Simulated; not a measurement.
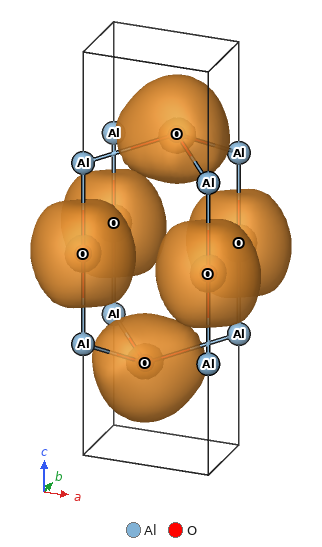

*Al2O3. Isosurface of the ELF at 0.65 (orange), seen slightly off an axis. Core shells and regions of very low density are left out. Sticks mark near contacts.*

Space group P-3m1; a cell that goes back to a database of computed crystals (as listed there, or changed since), not necessarily the ambient phase.

Method: DFT PBE+D3(BJ), scalar-relativistic, plane waves, PAW.

In a PAW calculation such maps are meaningful between the atoms, not at the nuclei.

Q: Where are the electrons localised?

A: The ELF exceeds this value in three regions on O in which the atom's valence shell and bonds are merged, counted in one cell of 5 atoms. Regions shared between cells count once. Profiles from the grid: Al–O (1.67 Å): the ELF peaks at about 0.85 in the valence shell of O, 0.6 Å from its nucleus, and is about 0.80 at the midpoint. Al–O (1.83 Å): the ELF peaks at about 0.85 in the valence shell of O, 0.7 Å from its nucleus, and is about 0.85 at the midpoint.

Run time: the PBE+D3(BJ) single point behind this (5 atoms in its input) took 4.7 s of wall time on one thread of Arm Neoverse V2, with a peak memory of 0.33 GiB. The host was shared with other jobs. The program was a development build.
